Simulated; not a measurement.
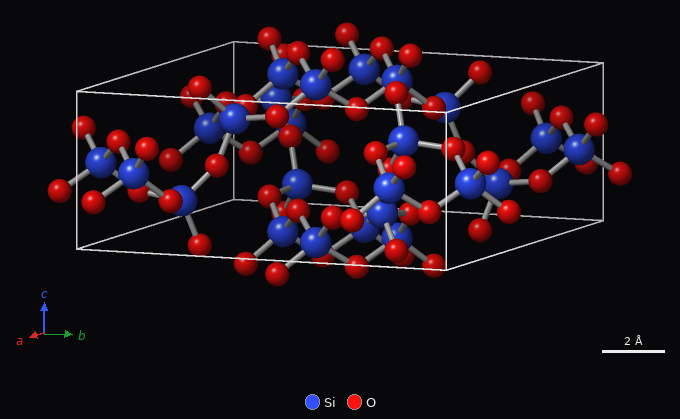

Figure 1. The input geometry (ball-and-stick view of the cell 2 times as large as that of the calculation, set on its symmetry axes, seen slightly off an axis; bonded neighbours outside the cell are drawn too).

# Field-gradient calculation, with input and output: SiO₂ (part 1 of 2)

SiO₂ (I-42m, 24 atoms in the cell), computed with DFT, r2SCAN, plane-wave PAW, default files, scalar-relativistic, no spin polarisation.

The structure derives from a Materials Project entry. It belongs to a series of runs on one base structure; here: functional r2SCAN. Figures and captions count atoms from 1; the log counts them from 0 in places.

## The input
```yaml
crystal:
  lattice:
    - [-6.479032, 6.479032, 2.567979]
    - [6.479032, -6.479032, 2.567979]
    - [6.479032, 6.479032, -2.567979]
  atoms:
    - { symbol: Si, position: [0.928721, 0.928721, 0.39962] }
    - { symbol: Si, position: [0.470899, 0.071279, 0.0] }
    - { symbol: Si, position: [0.5, 0.65439, 0.15439] }
    - { symbol: Si, position: [0.529101, 0.529101, 0.60038] }
    - { symbol: Si, position: [0.34561, 0.5, 0.84561] }
    - { symbol: Si, position: [0.65439, 0.5, 0.15439] }
    - { symbol: Si, position: [0.5, 0.34561, 0.84561] }
    - { symbol: Si, position: [0.071279, 0.470899, 0.0] }
    - { symbol: O, position: [0.25338, 0.25338, 0.841128] }
    - { symbol: O, position: [0.087972, 0.385696, 0.852641] }
    - { symbol: O, position: [0.252359, 0.252359, 0.46782] }
    - { symbol: O, position: [0.412252, 0.412252, 0.158872] }
    - { symbol: O, position: [0.215461, 0.747641, 0.0] }
    - { symbol: O, position: [0.235331, 0.533055, 0.147359] }
    - { symbol: O, position: [0.533055, 0.235331, 0.147359] }
    - { symbol: O, position: [0.784539, 0.784539, 0.53218] }
    - { symbol: O, position: [0.466945, 0.614304, 0.702276] }
    - { symbol: O, position: [0.912028, 0.764669, 0.297724] }
    - { symbol: O, position: [0.587748, 0.74662, 0.0] }
    - { symbol: O, position: [0.74662, 0.587748, 0.0] }
    - { symbol: O, position: [0.747641, 0.215461, 0.0] }
    - { symbol: O, position: [0.764669, 0.912028, 0.297724] }
    - { symbol: O, position: [0.614304, 0.466945, 0.702276] }
    - { symbol: O, position: [0.385696, 0.087972, 0.852641] }
kpoints:
  mp_grid: { grid: [4, 4, 4] }
scf:
  occupations: { method: fermi_dirac, width: 0.02 }
hamiltonian:
  xc: r2scan
  pseudopotentials: { kind: paw }
output:
  forces: true
  stress: true
  populations: true
  efg: { quadrupole_moments_barn: { O: -0.02558 }, contact_densities: true }
```

Run on 1 thread of Arm Neoverse V1, 24 GiB of memory available, shared host.

Launch command:
```bash
dft run input.yaml --threads 1 --pin off --max-ram 2560MiB --backend cpu --events-out ev --progress --plain --runs-dir out
```

## The program's output
```
Engine: dft, aarch64-unknown-linux-gnu
Pseudopotentials: kind: paw
Pseudopotential: Si, paw, valence charge 4, recommended cutoff 500 eV (meta_gga), Si.paw
Pseudopotential: O, paw, valence charge 6, recommended cutoff 500 eV (meta_gga), O.paw
Functional definition: r2SCAN
  parameter k0 = 0.174
  parameter k1 = 0.065
  parameter a1 = 4.9479
  exchange = r2scan_x(k0 = k0, k1 = k1, a1 = a1)
  correlation = r2scan_c
Crystal: 24 atoms, lattice volume = 431.193 Å³
Basis set: ecut = 500 eV, 11005 PW (Γ), exchange–correlation on 288×288×288 points (64 copies of the dense FFT grid, shifted against one another)
Bands: 88, of which v1, the nominal top of the filled ones, is band 64 counted from 1 (63 counted from 0)
Symmetry: 8 space group operations
Space group: I-42m (ITA 121), of the structure as read, at distance tolerance 7.6e-5 Å
k-points: 13 of 64 (time reversal used)
Non-local potential: Si, projectors of the file, l = 0: 2, l = 1: 2, l = 2: 2
Non-local potential: O, projectors of the file, l = 0: 2, l = 1: 2, l = 2: 1
PAW form: soft (Blöchl's): semilocal exchange-correlation on the pseudo side does not see the compensation charge
PAW frozen core: Si, regenerated for the run's functional (the file was generated under x = pbe(κ = 0.804, μ = 0.2195149727645171), c = pbe(β = 0.06672455060314922))
PAW frozen core: O, regenerated for the run's functional (the file was generated under x = pbe(κ = 0.804, μ = 0.2195149727645171), c = pbe(β = 0.06672455060314922))
PAW one-centre angular grid: Si, 302 points (default); XC on 160 Gauss nodes
PAW one-centre angular grid: O, 302 points (default); XC on 160 Gauss nodes
Initial density: superposition of atomic densities (neutral atoms: chi_scale 0, normalization atom), corrected by the library's trained network
Initial wavefunctions: pseudopotential atomic-orbital guess
Functional: x = r2scan, c = r2scan; τ floored in thin density (d = 2e-4 eV/Å³)
SCF iter   1: F=—  HF=-14237.562831 eV  |F-HF|=—  |Δ(HF+E_count)|=         —  Δρ=6.48e-3  dr2=2.31e-1  dr2_τ=1.96e0  ethr=1.77e-3  ⟨swp⟩=8.4  Hψ=6165  notcnv=0  defer=20
preconditioner: auto → Resta (q_TF=auto, 2.228 Å⁻¹)  ε∞=2.3  [insulator: Δε(μ)=6.505 eV  Ē_g=17.447 eV  σ=0.020 eV  W_gap=1.00  n_scr=84 (ndim 8)  ℏωp=20.2 eV  f_vac=0.354  D(μ)=0.00/eV (n_scr^D=0)  ε∞_Penn≈2.3  vacuum switching on, ρ_ref=2.2e-2 e/Å³]
SCF iter   2: F=—  HF=-14238.192906 eV  |F-HF|=—  |Δ(HF+E_count)|=   6.30e-1  Δρ=4.07e-3  dr2=5.03e-2  dr2_τ=4.80e-3  ethr=1.81e-4  ⟨swp⟩=3.1  Hψ=2287  notcnv=0  defer=248
SCF iter   3: F=—  HF=-14238.193997 eV  |F-HF|=—  |Δ(HF+E_count)|=   1.09e-3  Δρ=9.90e-4  dr2=3.52e-3  dr2_τ=7.08e-4  ethr=3.93e-5  ⟨swp⟩=3.8  Hψ=1663  notcnv=0  defer=248
SCF iter   4: F=—  HF=-14238.194225 eV  |F-HF|=—  |Δ(HF+E_count)|=   2.28e-4  Δρ=3.05e-4  dr2=2.59e-4  dr2_τ=5.14e-5  ethr=2.75e-6  ⟨swp⟩=3.3  Hψ=1810  notcnv=0  defer=248
SCF iter   5: F=—  HF=-14238.194222 eV  |F-HF|=—  |Δ(HF+E_count)|=   2.85e-6  Δρ=9.99e-5  dr2=2.17e-5  dr2_τ=4.21e-6  ethr=2.02e-7  ⟨swp⟩=2.0  Hψ=1619  notcnv=0  defer=248
SCF iter   6: F=—  HF=-14238.194530 eV  |F-HF|=—  |Δ(HF+E_count)|=   3.08e-4  Δρ=2.82e-5  dr2=3.10e-6  dr2_τ=2.92e-7  ethr=1.69e-8  ⟨swp⟩=2.0  Hψ=1790  notcnv=0  defer=248
SCF iter   7: F=—  HF=-14238.194531 eV  |F-HF|=—  |Δ(HF+E_count)|=   9.53e-7  Δρ=6.19e-6  dr2=1.50e-7  dr2_τ=1.80e-8  ethr=2.42e-9  ⟨swp⟩=2.0  Hψ=1677  notcnv=0  defer=248
SCF iter   8: F=-14238.194531 eV  HF=-14238.194531 eV  |F-HF|=3.51e-8  |Δ(HF+E_count)|=   1.96e-7  Δρ=4.11e-6  dr2=6.68e-8  dr2_τ=6.26e-9  ethr=7.81e-11  ⟨swp⟩=15.1  Hψ=6876  notcnv=0
SCF 1 converged in 8 iterations: F = -14238.194531 eV  dr2 = 6.68e-8
  greatest PAW one-centre occupation: 0.871 electrons in one spin orbital (limit 2), on the O atom at site 18 (counted from 0), in its partial waves of l = 0
SCF converged after 8 iterations
Free energy (F): -14238.194531 eV
Harris-Foulkes:  -14238.194531 eV  (|F-HF|=3.51e-8)
Internal energy: -14238.194531 eV  (E = F + TS)
E sigma→0 (E₀):  -14238.194531 eV
Fermi energy:    2.085011 eV
--- Per-component energies (eV) ---
  E_band       = -1037.690385
  E_kinetic    = 3222.821379
  E_local      = -13759.420392  (includes V_loc(G=0)·N_el)
  E_nonlocal   = 938.705606
  E_hartree    = 5585.629859
  E_xc         = -1597.644533
  E_vxc        = -2116.489465  (∫ρ·V_xc dr)
  E_paw        = -6729.274595  (= ΣΔE_a)
  E_vpaw       = -629.251749  (= ΣTr[D̂ρ^β])
  E_aug_tail   = 0.016746  (compensation charges beyond the density's cutoff)
  E_vtau       = 134.652908  (kinetic-family band-sum trace: ∫τ·v_τ [+ j·A + Jᵃ·Aᵃ] dr)
  E_ewald      = -1897.906083
  E_core_change = -1.122519  (= ΣΔE_core)
  E_smearing   = -0.000000  (= −TS)
  E_closure    = 0.000000  (closes the sum)
  Σ components = -14238.194531   (vs F -14238.194531, Δ=0.00e0)
--- Forces (eV/Å), atoms counted from 1 ---
  atom   1  Si    -0.00207441    -0.00207441     0.03349007
  atom   2  Si     0.00207441    -0.00207441    -0.03349007
  atom   3  Si     0.00089791     0.00000000    -0.00000000
  atom   4  Si     0.00207441     0.00207441     0.03349007
  atom   5  Si     0.00000000    -0.00089791     0.00000000
  atom   6  Si     0.00000000     0.00089791    -0.00000000
  atom   7  Si    -0.00089791     0.00000000     0.00000000
  atom   8  Si    -0.00207441     0.00207441    -0.03349007
  atom   9  O      0.02646659     0.02646659     0.53010624
  atom  10  O      0.19970947     0.40936985     0.25159569
  atom  11  O      0.11072664     0.11072664    -0.06929130
  atom  12  O     -0.02646659    -0.02646659     0.53010624
  atom  13  O     -0.11072664     0.11072664     0.06929130
  atom  14  O     -0.40936985    -0.19970947     0.25159569
  atom  15  O     -0.19970947    -0.40936985     0.25159569
  atom  16  O     -0.11072664    -0.11072664    -0.06929130
  atom  17  O     -0.19970947     0.40936985    -0.25159569
  atom  18  O      0.19970947    -0.40936985    -0.25159569
  atom  19  O     -0.02646659     0.02646659    -0.53010624
  atom  20  O      0.02646659    -0.02646659    -0.53010624
  atom  21  O      0.11072664    -0.11072664     0.06929130
  atom  22  O     -0.40936985     0.19970947    -0.25159569
  atom  23  O      0.40936985    -0.19970947    -0.25159569
  atom  24  O      0.40936985     0.19970947     0.25159569
  max |Σ_I F_I| component: 2.22e-16 eV/Å
--- Stress (GPa, compression-positive) ---
       -3.794531       0.000000       0.000000
        0.000000      -3.794531       0.000000
        0.000000      -0.000000      -3.673371
  P = ⅓ Tr σ = -3.7541 GPa (-37.541 kbar)
```

Cost: the run behind this (24 atoms in its input) took 2.4 min on one thread of Arm Neoverse V1. The machine was shared with other jobs. The program was a development build.
